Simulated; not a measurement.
**Single-point calculation, with input and output: ZrTi15O32 (charge −1) (part 3 of 4)**

Continued. System: ZrTi15O32 (defect cell, 48 atoms in the cell, total charge −1). Method: DFT PBE, scalar-relativistic, plane waves, PAW, spin-polarised; cutoff 420 eV, 2×2×2 k-mesh, Gaussian smearing of 0.05 eV, collinear spins. The structure derives from an entry of the Crystallography Open Database.

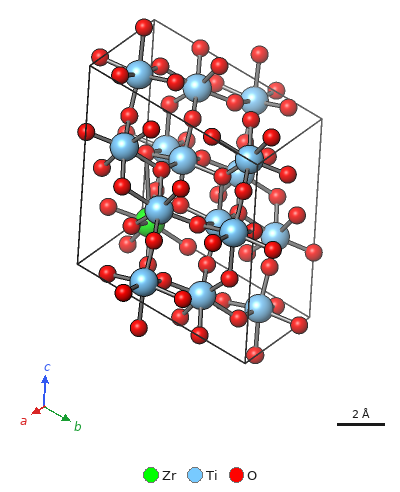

Fig. 1: The input geometry (ball-and-stick view of the cell of the calculation, seen slightly off an axis; bonded neighbours outside the cell are drawn too). An atom can appear more than once, as a periodic image.

Log, continued:
```
--- Forces (eV/Å), atoms counted from 1 ---
  atom   1  Zr     0.00119304    -0.05557813     0.00363959
  atom   2  Ti     0.00159736    -0.07302488     0.00015640
  atom   3  Ti    -0.00716071    -0.15318385     0.00273775
  atom   4  Ti     0.00035373    -0.11157316     0.00090234
  atom   5  Ti     0.04286407     0.11478944    -0.07158339
  atom   6  Ti     0.04097159     0.02647819     0.11309256
  atom   7  Ti    -0.04445210     0.11171140     0.06732426
  atom   8  Ti    -0.03588164     0.03441363    -0.11471224
  atom   9  Ti    -0.02066426     0.08537511    -0.03513524
  atom  10  Ti     0.02168360     0.07998680     0.03942550
  atom  11  Ti     0.00157567     0.04379690     0.02701518
  atom  12  Ti     0.00222222     0.05240228    -0.02952060
  atom  13  Ti     0.07818957    -0.09793006     0.00344630
  atom  14  Ti    -0.00527862     0.04098092     0.04092050
  atom  15  Ti     0.00638970     0.04125649    -0.04884741
  atom  16  Ti    -0.08003393    -0.10138924     0.01191789
  atom  17  O     -0.12413886    -0.08860061    -0.06704594
  atom  18  O     -0.01682023    -0.02448369     0.00446186
  atom  19  O      0.00321348     0.01881439     0.02318287
  atom  20  O     -0.03659131    -0.04620774    -0.01907369
  atom  21  O     -0.04782658     0.00366814     0.08245144
  atom  22  O      0.07316745     0.04659057    -0.06791367
  atom  23  O      0.09531003     0.04291534    -0.06679054
  atom  24  O      0.05354844     0.06157487    -0.02026909
  atom  25  O     -0.09283456     0.04508909     0.06293578
  atom  26  O     -0.05752679     0.06611776     0.02199652
  atom  27  O      0.04511776     0.00732229    -0.08449877
  atom  28  O     -0.07045553     0.04721935     0.06944764
  atom  29  O      0.01797120    -0.02279239     0.00006521
  atom  30  O      0.12323322    -0.08801613     0.06558048
  atom  31  O      0.03568991    -0.05165805     0.01901080
  atom  32  O     -0.00407182     0.01778107    -0.02200027
  atom  33  O      0.04041268    -0.02243472     0.00518737
  atom  34  O     -0.00161918    -0.03128146     0.02810094
  atom  35  O      0.04687179     0.00961606     0.05018398
  atom  36  O      0.01099862    -0.01756829     0.05097981
  atom  37  O     -0.05003761     0.00631018     0.06257959
  atom  38  O     -0.06793473    -0.04504641     0.05346942
  atom  39  O     -0.04798315    -0.01100121     0.01823511
  atom  40  O      0.02828947     0.07424842     0.03436458
  atom  41  O     -0.02403680     0.07238601    -0.03678596
  atom  42  O      0.04531945    -0.00950962    -0.01456588
  atom  43  O      0.06801209    -0.04782997    -0.05572169
  atom  44  O      0.05354317     0.00531770    -0.06725403
  atom  45  O     -0.04279100    -0.02303461    -0.00563789
  atom  46  O      0.00160243    -0.03158645    -0.03050368
  atom  47  O     -0.05003380     0.01054531    -0.05264043
  atom  48  O     -0.01116862    -0.01297575    -0.05231124
  max |Σ_I F_I| component: 1.30e-6 eV/Å
--- Band table (eV; the first three rows and the last of 16) ---
  k-point 0 ↑: bands = ["-46.9149", "-46.9033", "-46.9030", "-46.8957", "-46.8949", "-46.8888", "-46.8794", "-46.8782", "-46.8756", "-46.8681", "-46.8672", "-46.8582", "-46.8578", "-46.8369", "-46.8349", "-38.0431", "-23.3698", "-23.3155", "-23.3110", "-23.3074", "-23.3047", "-23.3005", "-23.2942", "-23.2885", "-23.2849", "-23.2779", "-23.2694", "-23.2567", "-23.2424", "-23.2362", "-23.2298", "-23.2066", "-23.2037", "-23.1919", "-23.1887", "-23.1769", "-23.1732", "-23.1716", "-23.1706", "-23.1668",
      "-23.1555", "-23.1489", "-23.1433", "-23.1413", "-23.1348", "-23.1252", "-23.1220", "-23.1163", "-23.1142", "-23.1028", "-23.1008", "-23.0940", "-23.0938", "-23.0883", "-23.0853", "-23.0818", "-23.0734", "-23.0655", "-23.0582", "-23.0562", "-23.0522", "-16.4410", "-16.3657", "-16.3606", "-8.5545", "-7.7759", "-7.7316", "-7.4769", "-7.4617", "-7.4282", "-7.4096", "-7.3992", "-7.3427", "-7.3377", "-7.3143", "-7.2915", "-7.2476", "-7.2376", "-7.1165", "-7.0328",
      "-6.9668", "-6.9498", "-6.9471", "-6.9380", "-6.9236", "-6.9119", "-6.9069", "-6.8872", "-6.8866", "-6.8796", "-6.8427", "-6.8252", "-6.7162", "-6.6515", "-6.5684", "-6.5221", "4.2111", "4.3706", "4.5737", "4.5885", "4.7786", "4.7795", "4.8229", "4.8393", "4.9365", "4.9376", "4.9721", "4.9876", "5.0568", "5.0819", "5.1249", "5.1447", "5.1953", "5.2353", "5.2368", "5.2531", "5.3218", "5.3648", "5.4518", "5.4652",
      "5.5487", "5.6072", "5.6101", "5.6199", "5.6414", "5.8657", "6.1164", "6.1628", "6.1814", "6.2388", "6.2636", "6.2793", "6.3303", "6.3426", "6.3841", "6.3862", "6.4366", "6.4391", "6.4754", "6.4821", "6.6779", "6.7453", "6.7595", "6.7867", "6.8516", "6.8678", "6.9260", "6.9434", "6.9540", "6.9562", "7.0147", "7.0246", "7.0506", "7.1220", "7.1865", "7.3517", "7.3527", "7.3848", "7.4248", "7.5342",
      "7.5474", "7.5630", "7.5726", "7.6417", "7.6543", "7.7060", "7.7198", "7.8517", "7.9399", "7.9913", "8.0267", "8.0571", "8.2649", "8.2880", "8.3482", "8.6652", "8.7124", "8.7531", "8.7565", "8.7797", "8.7931", "8.7944", "8.8251", "8.8348", "8.8402", "8.8519", "8.8526", "8.8918", "8.9157", "8.9580", "9.1984", "9.3098", "12.0999", "12.1748", "12.2475", "12.2485", "12.2775", "12.3231", "12.3315", "12.3601",
      "12.3853", "12.4067", "12.4134", "12.4226", "12.4290", "12.4886", "12.5418", "12.5747", "12.5935", "12.6775", "12.7318", "12.8458", "12.9935", "12.9952", "13.0440", "13.0625", "13.0726", "13.1068", "13.1539", "13.1927", "13.1937", "13.2092", "13.2349", "13.3652", "13.3662", "13.5027", "13.5240", "13.5364", "13.5496", "13.5771", "13.5824", "13.6890", "13.7520", "13.7829", "13.7869", "13.8444", "14.0759", "14.5612", "14.5968", "14.7244",
      "14.7874"]
  k-point 1 ↑: bands = ["-46.9139", "-46.9045", "-46.9026", "-46.8956", "-46.8953", "-46.8888", "-46.8802", "-46.8787", "-46.8746", "-46.8680", "-46.8676", "-46.8582", "-46.8575", "-46.8368", "-46.8349", "-38.0431", "-23.3470", "-23.3348", "-23.3281", "-23.3236", "-23.3164", "-23.3042", "-23.2869", "-23.2807", "-23.2732", "-23.2721", "-23.2652", "-23.2602", "-23.2528", "-23.2414", "-23.2248", "-23.2067", "-23.2001", "-23.1949", "-23.1811", "-23.1785", "-23.1730", "-23.1710", "-23.1650", "-23.1623",
      "-23.1458", "-23.1428", "-23.1405", "-23.1285", "-23.1269", "-23.1196", "-23.1174", "-23.1143", "-23.1108", "-23.1049", "-23.1013", "-23.0949", "-23.0932", "-23.0917", "-23.0866", "-23.0842", "-23.0775", "-23.0737", "-23.0726", "-23.0631", "-23.0583", "-16.4410", "-16.3658", "-16.3607", "-8.1930", "-8.1898", "-7.6583", "-7.6202", "-7.6153", "-7.5672", "-7.4814", "-7.4472", "-7.3173", "-7.2985", "-7.2475", "-7.2403", "-7.2261", "-7.1920", "-7.0512", "-7.0245",
      "-6.9965", "-6.9562", "-6.9526", "-6.9389", "-6.9079", "-6.8847", "-6.8380", "-6.8144", "-6.7987", "-6.7855", "-6.7841", "-6.7757", "-6.7132", "-6.6848", "-6.6756", "-6.5918", "4.4996", "4.5658", "4.5862", "4.6284", "4.6642", "4.6872", "4.7036", "4.7208", "4.9649", "4.9809", "5.0619", "5.0794", "5.0819", "5.0981", "5.1098", "5.1336", "5.1617", "5.1714", "5.2843", "5.3151", "5.3296", "5.3381", "5.4680", "5.4924",
      "5.5072", "5.5267", "5.5380", "5.5801", "5.6322", "5.6396", "5.6855", "5.7056", "5.8829", "5.9454", "6.0879", "6.1403", "6.1556", "6.1925", "6.2468", "6.2793", "6.5690", "6.6125", "6.6333", "6.6835", "6.8623", "6.8777", "6.8862", "6.8982", "6.9466", "6.9518", "6.9898", "7.0199", "7.0361", "7.0494", "7.2019", "7.2367", "7.2453", "7.2564", "7.2791", "7.2847", "7.3101", "7.3317", "7.6516", "7.6956",
      "7.7108", "7.7240", "7.7403", "7.7807", "7.8070", "7.8308", "7.8810", "7.9071", "8.1438", "8.1845", "8.2059", "8.2209", "8.2684", "8.2802", "8.3905", "8.3999", "8.4667", "8.4825", "8.5034", "8.5168", "8.5351", "8.5445", "8.7322", "8.7786", "8.8570", "8.8813", "8.8973", "8.9189", "8.9253", "8.9283", "8.9499", "8.9777", "12.1638", "12.2194", "12.2328", "12.2508", "12.3022", "12.3117", "12.3273", "12.3803",
      "12.4280", "12.4621", "12.5175", "12.5474", "12.5757", "12.5806", "12.6267", "12.7113", "12.7670", "12.7786", "12.7978", "12.8510", "12.8557", "12.9324", "12.9532", "12.9806", "13.0664", "13.0847", "13.1155", "13.1338", "13.1456", "13.1511", "13.1753", "13.2871", "13.3109", "13.3289", "13.4069", "13.4189", "13.4422", "13.5379", "13.6492", "13.6816", "13.7090", "13.7743", "13.8248", "13.8693", "13.8896", "14.5009", "14.5279", "14.7939",
      "14.8620"]
  k-point 2 ↑: bands = ["-46.9129", "-46.9053", "-46.9036", "-46.8968", "-46.8928", "-46.8892", "-46.8808", "-46.8782", "-46.8750", "-46.8674", "-46.8670", "-46.8584", "-46.8578", "-46.8366", "-46.8351", "-38.0431", "-23.3356", "-23.3330", "-23.3275", "-23.3197", "-23.3160", "-23.3127", "-23.3026", "-23.2968", "-23.2851", "-23.2747", "-23.2588", "-23.2547", "-23.2375", "-23.2318", "-23.2225", "-23.2168", "-23.1994", "-23.1837", "-23.1782", "-23.1740", "-23.1703", "-23.1613", "-23.1581", "-23.1487",
      "-23.1472", "-23.1459", "-23.1443", "-23.1372", "-23.1313", "-23.1280", "-23.1274", "-23.1153", "-23.1142", "-23.1072", "-23.1024", "-23.1000", "-23.0970", "-23.0956", "-23.0922", "-23.0835", "-23.0823", "-23.0700", "-23.0654", "-23.0551", "-23.0517", "-16.4411", "-16.3657", "-16.3606", "-8.1188", "-8.1155", "-7.7782", "-7.7527", "-7.7265", "-7.7223", "-7.3878", "-7.3375", "-7.2775", "-7.2148", "-7.2146", "-7.1739", "-7.1365", "-7.1117", "-7.0924", "-7.0694",
      "-7.0536", "-7.0462", "-6.8954", "-6.8926", "-6.8814", "-6.8703", "-6.8483", "-6.8300", "-6.8211", "-6.7999", "-6.7905", "-6.7756", "-6.7652", "-6.6880", "-6.6864", "-6.5939", "4.5220", "4.5347", "4.6696", "4.6876", "4.7507", "4.7511", "4.8402", "4.8492", "4.9057", "4.9062", "4.9272", "4.9958", "5.0042", "5.0055", "5.0500", "5.0959", "5.1255", "5.1345", "5.2205", "5.2541", "5.3693", "5.4074", "5.4458", "5.4796",
      "5.5125", "5.5522", "5.6170", "5.6466", "5.6480", "5.6778", "5.7581", "5.7712", "5.9553", "6.0039", "6.0765", "6.0834", "6.1474", "6.1502", "6.2410", "6.2422", "6.4147", "6.4571", "6.4589", "6.4834", "6.7088", "6.7602", "6.7934", "6.8139", "6.8664", "6.8830", "6.9433", "6.9600", "7.0949", "7.1290", "7.3016", "7.3735", "7.4159", "7.4275", "7.4904", "7.4920", "7.5964", "7.6643", "7.6706", "7.6966",
      "7.7396", "7.8055", "7.8141", "7.8437", "7.8947", "7.9338", "7.9487", "7.9839", "8.0020", "8.0180", "8.0248", "8.0772", "8.0817", "8.1474", "8.2804", "8.3008", "8.3929", "8.4291", "8.5555", "8.5821", "8.6251", "8.6611", "8.6696", "8.6801", "8.7635", "8.7900", "8.8553", "8.9030", "8.9549", "8.9569", "9.0728", "9.0878", "12.1750", "12.2234", "12.2612", "12.2785", "12.3048", "12.3381", "12.3625", "12.4195",
      "12.4309", "12.4385", "12.4643", "12.4959", "12.5271", "12.5398", "12.5851", "12.6198", "12.6464", "12.7023", "12.7535", "12.7568", "12.8489", "12.9209", "13.0768", "13.0802", "13.1203", "13.1349", "13.1486", "13.1552", "13.1822", "13.2039", "13.2111", "13.2430", "13.2968", "13.3009", "13.3966", "13.4695", "13.5233", "13.5902", "13.6460", "13.7010", "13.7254", "13.7368", "13.7657", "13.8487", "13.8996", "14.5888", "14.6028", "14.6590",
      "14.7815"]
```

Time and hardware: the run behind this (48 atoms in its input) took 2.1 min (wall time) on 4 threads of AMD EPYC 9R45 (Zen 5), with a peak memory of 3.4 GiB. Launch command: `dft run input.yaml --threads 4 --pin off --max-ram 10240MiB --backend cpu --events-out ev --progress --plain --runs-dir out`. The host was shared with other jobs. The program was a development build.
